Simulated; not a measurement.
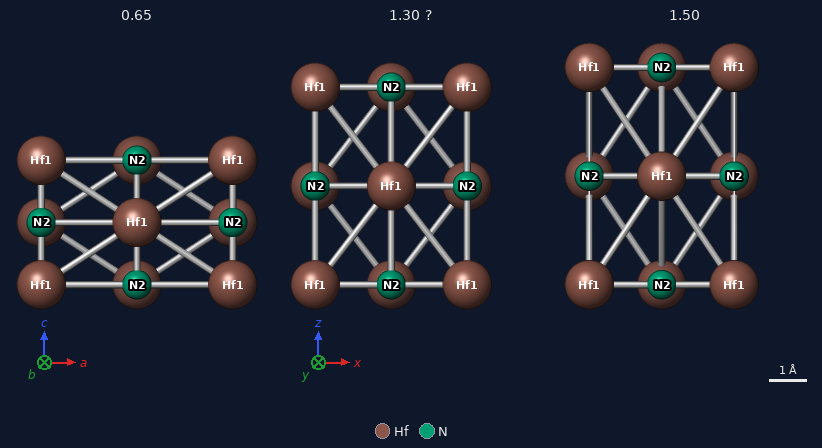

Energy scan for crystalline HfN (Fm-3m), in which the ratio of the cell's length along z to its lengths across, counted as 1 for the reference, is changed at fixed volume (a tetragonal or Bain path), with the atoms kept at their fractional coordinates. x, y and z are the Cartesian axes of the input. Style: ball-and-stick. Shown: the conventional cell (4 times the calculation's cell), along the b axis. Lengths and directions refer to the drawn axes.

Level of theory: DFT PBE, scalar-relativistic, plane waves, PAW. (plane-wave cutoff 420 eV; k-point mesh 20 × 20 × 20; occupations gaussian; smearing width 0.15 eV; no spin polarisation). Energies (free energies at the smearing named) are counted from the cell as listed in its source, which wasn't relaxed.

```csv
axial ratio over its reference value,energy change (meV/atom)
0.650,3604
0.707,2201
0.780,1008
0.850,389
0.920,92
0.960,21
1.000,0
1.050,27
1.100,102
1.200,325
1.300,?
1.414,1020
1.500,1394
```

Question: Fill in the missing row.

Answer: A straight line between the two neighbours gives 650 meV/atom. A cubic through the four nearest rows (1.100, 1.200, 1.414, 1.500) gives, with Lagrange weights, (−0.1815)(102) + (0.7103)(325) + (0.6922)(1020) + (−0.2209)(1394) = 610 meV/atom. The calculation gives 610 meV/atom, so the cubic is right to the digits shown and the straight line 40 meV/atom too high, as the curve bends upwards here.

The whole profile:

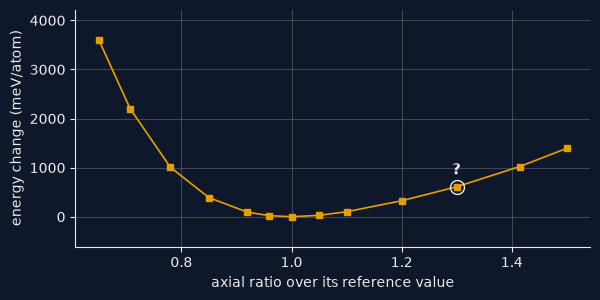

Run times: 13 of the runs behind this (PBE single point; inputs of 2 atoms) took 6.5 to 22 s of wall time each (median 16 s), on one thread of Arm Neoverse V1. Launch command: `dft run input.yaml --threads 1 --pin off --max-ram 2560MiB --backend cpu --events-out ev --progress --plain --runs-dir out`. The hosts were shared, and the program was a development build.
